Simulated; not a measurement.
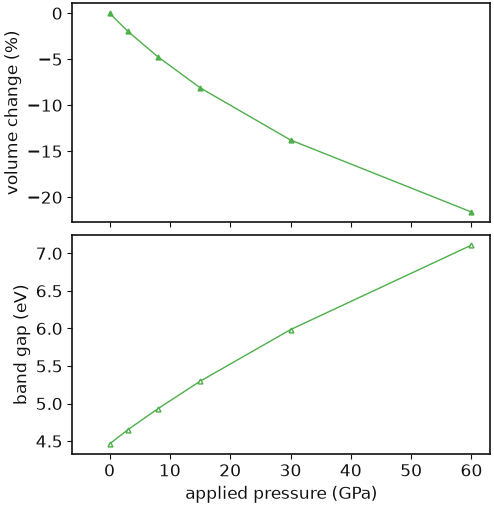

The figure shows the volume change and band gap against applied pressure for MgO, space group Fm-3m (No. 225).

Cell as given: a = 3.008 Å, b = 3.008 Å, c = 3.008 Å, α = 60.00°, β = 60.00°, γ = 60.00°; 2 atoms.

How it was computed, with an electronic-structure code: volume, enthalpy and cell of a crystal along a series of hydrostatic pressures at zero temperature, keeping its symmetry; changes are against the given cell; the k mesh follows the cell and the gap; plane waves with PAW datasets, Γ-centred k mesh. Level: PBE, no spin polarisation.

- wave cutoff: 420 eV
- occupations: Gaussian
- k mesh at zero pressure: 10×10×10
- smearing width at zero pressure: 0.02 eV

The point at applied pressure −3 GPa is left out of the plot. What does the calculation give there?

```json
{"applied pressure (GPa)": "-3", "volume change (%)": "2.17", "band gap (eV)": "4.265"}
```

Cost: 7 timed runs behind this (inputs of 2 atoms) needed 2.1 to 2.6 s of wall time each (median 2.3 s), on 1 to 4 threads of Arm Neoverse V1 or Intel Xeon Platinum 8488C (Sapphire Rapids). Of these: PBE cell relaxation, 2.6 s on 4 threads. The hosts were shared, and the program was a development build.
